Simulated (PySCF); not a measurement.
# A series of single points on Te

System: Te (R-3m, 1 atom in the cell).
Method: Kohn-Sham DFT of a periodic cell in Gaussian orbitals, PBEsol, DZVP-MOLOPT-SR/GTH-PBE, no spin polarisation (PySCF 2.14.0).

The 7 runs differ only in the geometry, by an even scaling of the cell at fixed fractional positions. The structure derives from a Materials Project entry.

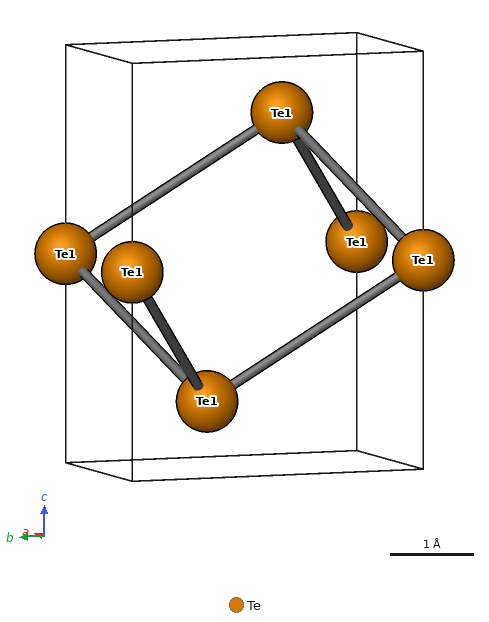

Figure 1. The structure of run 4 (ball-and-stick view of the cell 3 times as large as that of the calculation, set on its symmetry axes, seen at an oblique angle; atoms are numbered from 1 in the order of the input).

## Input of run 4
```python
import json
import numpy as np
from pyscf.pbc import gto, scf, dft, df

cell = gto.Cell()
cell.a = '''
  2.3059043427    1.3313144930    1.6909537039
 -2.3059043427    1.3313144930    1.6909537039
  0.0000000000   -2.6626289860    1.6909537039'''
cell.atom = '''
Te   0.0000000000    0.0000000000    2.5364305558'''
cell.unit = 'A'
cell.basis = 'DZVP-MOLOPT-SR-GTH-q6'
cell.pseudo = 'GTH-PBE-q6'
cell.ke_cutoff = 50  # hartree
cell.exp_to_discard = 0.02
cell.precision = 1e-08
cell.space_group_symmetry = True
cell.symmorphic = False
cell.max_memory = 2940  # MB
cell.verbose = 4
cell.build()

res = {}
kpts = cell.make_kpts([9, 9, 9], space_group_symmetry=True, time_reversal_symmetry=True)
cell.space_group_symmetry = False  # the mesh holds the operations; no search on the supercells of the integral code
mf = dft.KRKS(cell, kpts, xc='pbesol')
mf = mf.multigrid_numint()
mf = mf.smearing(sigma=0.00183747, method='fermi')  # hartree
mf.conv_tol = 1e-07
mf.max_cycle = 60

mf.kernel()
res.update(converged=bool(mf.converged), e_tot=mf.e_tot, nelec=cell.nelectron, nao=cell.nao, mesh=list(map(int, cell.mesh)), a=cell.lattice_vectors().tolist(), coords=cell.atom_coords().tolist(),
           mo_energy=[np.real(x).tolist() for x in mf.mo_energy], mo_occ=[np.real(x).tolist() for x in mf.mo_occ])
res.update(e_free=mf.e_free, e_zero=mf.e_zero)
res.update(kpts=kpts.kpts_scaled_ibz.tolist(), weights=kpts.weights_ibz.tolist())
res['parts'] = {k: float(np.real(v)) for k, v in mf.scf_summary.items() if np.isscalar(v)}
json.dump(res, open('results.json', 'w'))
if not mf.converged:
    raise SystemExit('SCF not converged')

print('levels (eV)')
for i, kp in enumerate(res['kpts'][:40]):
    print('k %7.4f %7.4f %7.4f  ' % tuple(kp), ' '.join('%.3f' % (x * 27.211386) for x in res['mo_energy'][i][:8]))

mf = mf.to_khf()  # unfold to the whole mesh
kpts = mf.kpts
# Mulliken populations
dm, s = np.asarray(mf.make_rdm1()), np.asarray(mf.get_ovlp())
sites = cell.aoslice_by_atom()[:, 2:]
tot = np.einsum('kij,kji->i', dm, s).real / len(kpts)
res['mulliken'] = [cell.atom_charge(i) - tot[a0:a1].sum() for i, (a0, a1) in enumerate(sites)]
print('Mulliken charges', np.round(res['mulliken'], 5))

# density of states, Gaussians of 0.15 eV
e = np.asarray(mf.mo_energy).real.reshape(1, -1) * 27.211386
ef = mf.get_fermi()
ef = np.max(ef) * 27.211386
x = np.arange(-15, 10.01, 0.1) + round(ef, 1)
dos = np.exp(-((x[:, None, None] - e) / 0.15) ** 2 / 2).sum(-1).T / (0.15 * np.sqrt(2 * np.pi) * len(kpts)) * 2
res.update(dos_e=x.tolist(), dos=dos.tolist())
for a, b in zip(x[::5], dos.T[::5]):
    print('%8.2f' % a, ' '.join('%9.4f' % y for y in b))

# density on a uniform mesh
grids = dft.gen_grid.UniformGrids(cell)
grids.mesh = [17, 17, 17]
grids.build()
ni = dft.numint.KNumInt()
rho = [ni.get_rho(cell, x, grids, kpts) for x in [dm]]
np.save('rho.npy', np.reshape(rho, (-1, *grids.mesh)))
res['done'] = True
json.dump(res, open('results.json', 'w'))
```

Command:
```bash
OMP_NUM_THREADS=2 python -u run.py > log
```

Lattice vectors (Å) and fractional positions of run 4:
```
   2.305904    1.331314    1.690954
  -2.305904    1.331314    1.690954
   0.000000   -2.662629    1.690954
Te  0.500000  0.500000  0.500000
```

Run 3 has the same physical settings and fractional positions; its lattice vectors (Å) are:
```
   2.290428    1.322379    1.679605
  -2.290428    1.322379    1.679605
   0.000000   -2.644758    1.679605
```

## Results, with one run withheld

| run | volume per atom (Å³) | free energy per atom, from the lowest run given (meV) |
| --- | --- | --- |
| 1 | 29.277 | 60.12 |
| 2 | 29.900 | 36.73 |
| 3 | 30.523 | ? |
| 4 | 31.146 | 8.16 |
| 5 | 31.769 | 1.80 |
| 6 | 32.392 | 0.00 |
| 7 | 33.015 | 2.31 |

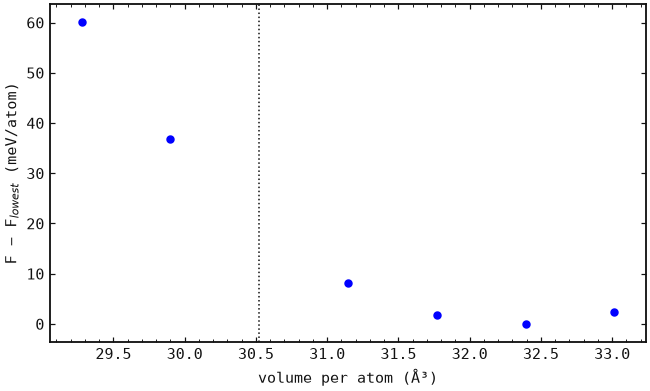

Figure 2. Free energy per atom of the runs given; the dotted line marks run 3.

Fit the runs given and predict run 3.

A cubic polynomial in V^(−2/3) (the Birch–Murnaghan form), fitted to the 6 runs given, misses them by at most 0.01 meV per atom. With x = V^(−2/3) − 0.10089 Å⁻², it reads F = 7.3511 + 6211.9 x + 1.3167e+06 x² + 3.0403e+06 x³ (meV per atom). At run 3 it gives 19.62 meV per atom, and the run itself gives 19.62. The fit has its minimum at 32.342 Å³ per atom, where V d²F/dV² gives 55.3 GPa. Cell shape and fractional positions are held, so this is the stiffness under even scaling; the relaxed bulk modulus wasn't computed.

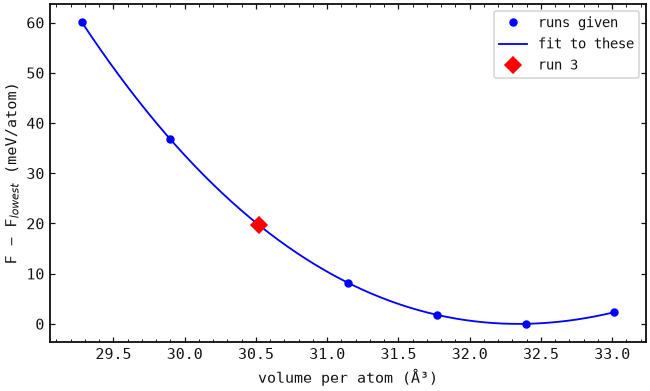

Figure 3. The fit and the withheld run.

## Output, shortened to warnings, some set-up lines, iterations and results (run 3)
```
k-points in IBZ                         weights
[...]
cycle= 1 E= -8.14203477819246  delta_E= -0.00492  |g|= 0.215  |ddm|= 18.8
cycle= 2 E= -8.14271254611105  delta_E= -0.000678  |g|= 0.0456  |ddm|= 2.35
cycle= 3 E= -8.14274562812029  delta_E= -3.31e-05  |g|= 0.000336  |ddm|= 0.428
cycle= 4 E= -8.1427455642073  delta_E= 6.39e-08  |g|= 4.8e-05  |ddm|= 0.00626
    sigma = 0.00183747  Optimized mu = 0.278954068817  entropy = 0.108085506533
nelec by numeric integration = 6.000000000017288
    Total E(T) = -8.14274557546899  Free energy = -8.14294417934468  E0 = -8.14284487740684
Extra cycle  E= -8.14274557546899  delta_E= -1.13e-08  |g|= 9.58e-06  |ddm|= 0.00103
converged SCF energy = -8.14274557546899
levels (eV)
k  0.0000  0.0000  0.0000   -6.521 8.666 9.177 9.177 14.068 14.068 24.408 27.478
k  0.5556  0.0000  0.0000   -4.672 1.180 10.193 10.563 15.515 18.994 20.291 20.413
k  0.5556  0.4444  0.0000   -2.825 2.622 3.280 10.959 11.665 18.961 21.066 22.082
k  0.5556  0.5556  0.0000   -2.772 2.507 3.210 11.116 11.669 18.992 21.061 22.211
k  0.5556  0.5556  0.4444   -0.859 4.129 4.284 5.066 12.390 12.454 13.868 33.111
k  0.5556  0.5556  0.5556   -0.765 4.088 4.088 5.110 12.500 12.500 13.844 33.353
k  0.6667  0.0000  0.0000   -5.258 2.552 9.810 10.167 15.226 18.450 20.196 21.387
k  0.6667  0.3333  0.0000   -4.077 3.922 4.015 10.943 13.084 17.821 21.895 22.175
k  0.6667  0.4444  0.0000   -3.446 2.464 4.378 11.307 12.158 18.327 21.125 22.496
k  0.6667  0.4444  0.4444   -1.532 3.682 4.321 6.036 12.416 13.634 14.722 28.973
k  0.6667  0.5556  0.0000   -3.350 2.271 4.169 11.303 12.565 18.462 21.196 22.612
k  0.6667  0.5556  0.3333   -2.167 3.421 5.434 5.699 13.344 14.154 15.345 27.659
k  0.6667  0.5556  0.4444   -1.499 3.738 4.339 5.870 12.240 13.731 14.923 29.209
k  0.6667  0.5556  0.5556   -1.367 3.599 4.220 5.789 12.333 13.925 14.839 29.511
k  0.6667  0.6667  0.0000   -3.898 3.359 3.706 10.934 14.081 18.228 21.959 22.394
k  0.6667  0.6667  0.3333   -2.777 4.608 5.050 5.371 14.406 14.411 16.139 27.245
k  0.6667  0.6667  0.4444   -2.107 3.772 5.005 5.562 13.406 13.418 16.303 28.082
k  0.6667  0.6667  0.5556   -1.927 3.409 4.885 5.497 13.702 13.708 15.958 28.367
k  0.6667  0.6667  0.6667   -2.446 4.362 4.362 5.082 15.204 15.234 15.234 28.200
k  0.7778  0.0000  0.0000   -5.918 4.740 9.328 9.672 14.712 17.074 20.260 23.403
k  0.7778  0.2222  0.0000   -5.377 5.449 5.702 9.994 15.590 17.385 20.770 22.588
k  0.7778  0.3333  0.0000   -4.728 3.331 6.204 10.474 14.922 17.161 21.567 21.993
k  0.7778  0.3333  0.3333   -3.420 4.028 4.396 7.631 14.960 16.492 17.115 22.999
k  0.7778  0.4444  0.0000   -4.107 1.852 6.533 10.851 14.349 17.413 20.653 22.783
k  0.7778  0.4444  0.3333   -2.827 2.841 4.841 7.892 13.365 15.938 17.313 23.658
k  0.7778  0.4444  0.4444   -2.211 3.106 3.771 8.184 11.879 15.908 16.875 24.472
k  0.7778  0.5556  0.0000   -4.025 1.693 6.251 10.847 14.819 17.625 20.669 23.616
k  0.7778  0.5556  0.2222   -3.499 2.287 6.850 7.456 14.961 16.229 19.055 22.162
k  0.7778  0.5556  0.3333   -2.845 2.884 5.101 7.596 12.922 16.410 17.363 23.922
[...]
```

Cost: 7 timed runs behind this took 65 s to 2.2 min of wall time each (median 84 s), on 2 threads of Intel Xeon at 2.5 GHz (Skylake/Cascade Lake). The hosts were shared with other jobs.
